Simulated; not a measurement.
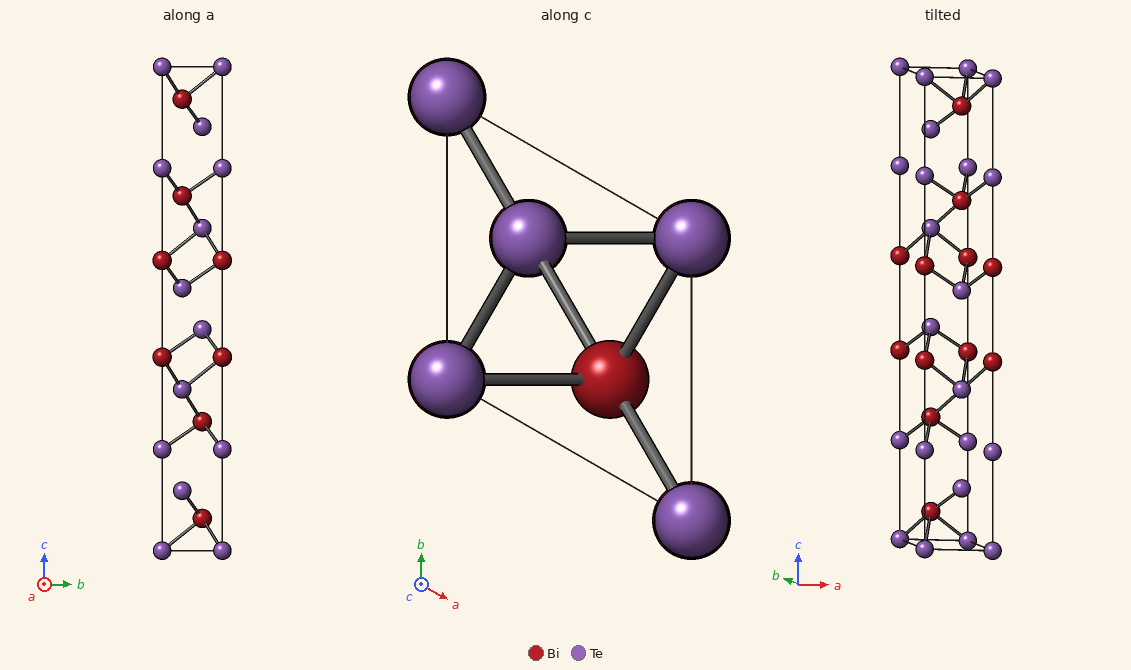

Ball-and-stick representation of a periodic structure, projected along the a axis, along the c axis and slightly off an axis. Thin lines show the conventional unit cell, with boundary atoms drawn in all their periodic places.

Question: What composition does the cell have?

Answer: Bi2Te3. The cell holds 6 Bi, 9 Te, counting shared atoms by their share.

Question: Identify the Bravais lattice.

Answer: Rhombohedral (trigonal R) lattice; the crystal system is trigonal.

Question: Name the space group.

Answer: R-3m (No. 166), with Bi on 6c, Te on 3a and Te on 6c.

Question: How far does the bonding extend?

Answer: The contacts within bonding distance build Bi2Te3 layers parallel to (001).

The structure comes from a structure as deposited in the Crystallography Open Database. The cell was then strained or its atoms displaced on purpose. A calculation with the program used it as input.

At this level of theory the cell isn't at rest (compressed, at 4 GPa), so its distances can differ from those at equilibrium, the more so the softer the solid.

The run behind this (5 atoms in its input) took 8.4 s (wall time) on 2 threads of Intel Xeon Platinum 8488C (Sapphire Rapids), with a peak memory of 0.67 GiB. The host was shared, so the time is rough. The program was a development build.
